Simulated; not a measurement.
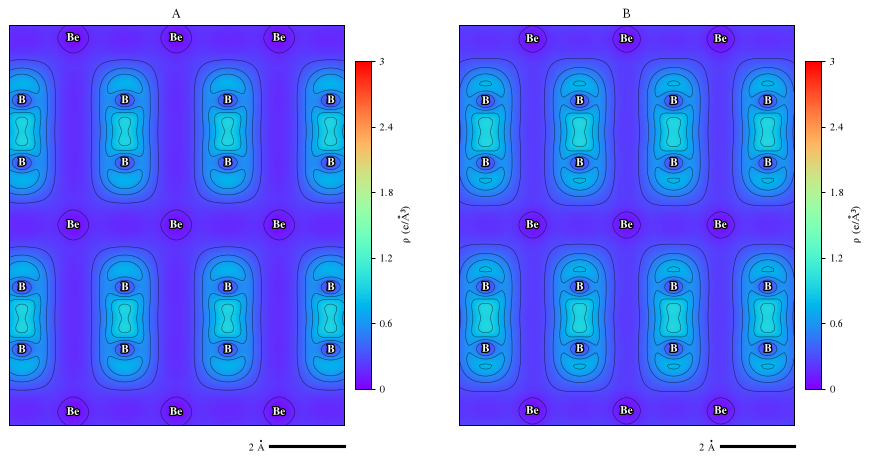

BeB₂. The valence pseudo-density of two cells that differ in size and shape, on the (110) plane of each (indices in the axes of the calculation cell), at one length scale and on one colour scale; one has 6.4 and the other 7.1 Å³ an atom.

All numbers below come from an electronic-structure code, DFT PBE+D3(BJ), scalar-relativistic, plane waves, PAW.

The larger cell:

```
CELL_PARAMETERS angstrom
2.95740 0.00000 0.00000
-1.47870 2.56118 0.00000
0.00000 0.00000 2.82052
ATOMIC_POSITIONS crystal
Be 0.00000 0.00000 0.00000
B 0.33333 0.66667 0.50000
B 0.66667 0.33333 0.50000
```

The smaller cell: a = 2.940 Å, b = 2.940 Å, c = 2.577 Å, α = 90.00°, β = 90.00°, γ = 120.00°.

**Which is the denser cell? Describe the effect of the change.**

Panel B is the smaller cell, by 10 % in volume. From the larger cell to the smaller, the shortest Be–B contact goes from 2.21 to 2.13 Å, and the density at its midpoint from 0.32 to 0.36 e/Å³; B–B goes from 1.71 to 1.70 Å; the pressure goes from −9 to 6 GPa.

Time and hardware: of two timed runs behind this (PBE+D3(BJ) single point; inputs of 3 atoms), the shorter needed 2.9 s of wall time and the longer 3.2 s, on one thread of Arm Neoverse V2. The hosts were shared, and the program was a development build.
